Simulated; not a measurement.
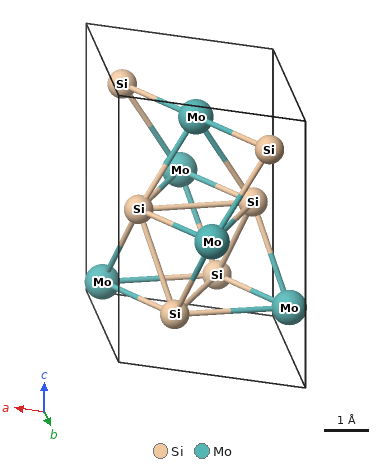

Shown here is a ball-and-stick view of the crystal, taken from a general direction. One conventional unit cell is framed, with atoms on its boundary repeated.

Sticks join Mo–Si up to 3.23 Å, Si–Si up to 2.66 Å (cut-off distances).

Q: What is the formula unit?

A: Si2Mo. The cell holds 6 Si, 3 Mo, counting shared atoms by their share.

Q: Which Bravais lattice does it have?

A: Primitive hexagonal.

Q: Space group?

A: P6_222 (No. 180), with Si on 6j and Mo on 3d.

Provenance: a structure listed in the Materials Project. The geometry is the end of a relaxation with DFT, PBEsol, plane waves, PAW.

The PBEsol relaxation behind this (18 atoms in its input) needed 19 s of wall time on one NVIDIA H100 GPU, with 2 threads of AMD EPYC 7R13 (Zen 3). The host was shared, and the program was a development build.
